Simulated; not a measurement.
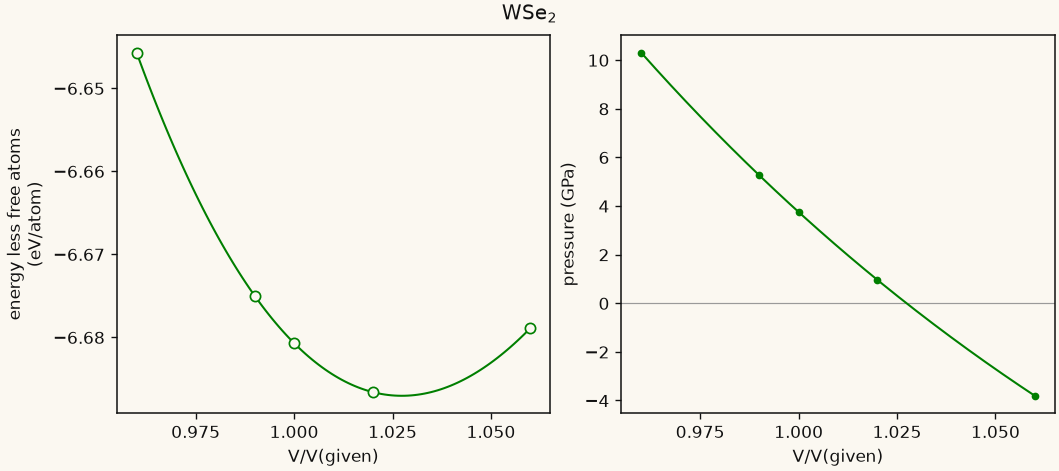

Plotted: energy less free atoms and pressure against V/V(given) for WSe₂, space group P6_3/mmc (No. 194).

Cell as given: a = 3.290 Å, b = 3.290 Å, c = 12.970 Å, α = 90.00°, β = 90.00°, γ = 120.00°; 6 atoms.

Calculation: periodic Kohn-Sham DFT of a crystal at fixed atoms, scaled to the stated factor times the given cell; pressure positive in compression, energy less spherical unpolarised free atoms. Level: PBE.

- method: all-electron LAPW
- relativity: scalar
- k mesh: 11×11×3
- occupations: Fermi–Dirac
- smearing width: 0.08 eV
- basis error target: 0.5 (meV/atom)
- nucleus: Gaussian

V(given) is 20.26 Å³/atom.

> What equilibrium volume and bulk modulus follow from the curve?

A third-order Birch–Murnaghan fit gives V0 = 20.82 Å³/atom, B0 = 131 GPa and B′ = 4.3.

> How does the pressure vary with V/V(given)?

It falls from 10.3 GPa at V/V(given) 0.96 to −3.8 GPa at 1.06, and changes sign near 1.03.

Caveats: no spin-orbit coupling on heavy atoms; the atomic fractions, and in a volume scan the shape, are frozen while scaling, which makes layered, chain and framework solids too stiff.

The computed values:

```json
{"V/V(given)": "0.96", "energy less free atoms (eV/atom)": "-6.6457", "pressure (GPa)": "10.3"}
{"V/V(given)": "0.99", "energy less free atoms (eV/atom)": "-6.6750", "pressure (GPa)": "5.3"}
{"V/V(given)": "1.00", "energy less free atoms (eV/atom)": "-6.6807", "pressure (GPa)": "3.8"}
{"V/V(given)": "1.02", "energy less free atoms (eV/atom)": "-6.6866", "pressure (GPa)": "1.0"}
{"V/V(given)": "1.06", "energy less free atoms (eV/atom)": "-6.6789", "pressure (GPa)": "-3.8"}
```

Timing: 5 timed runs behind this (inputs of 6 atoms) needed 90 s to 2.5 min of wall time each (median 2.3 min), on 2 threads of Arm Neoverse V1 or Intel Xeon 6975P-C (Granite Rapids). Launch command: `dft run input.yaml --threads 2 --pin off --max-ram 6144MiB --backend cpu --events-out ev --progress --plain --runs-dir out`. The hosts were shared with other jobs. The program was a development build.
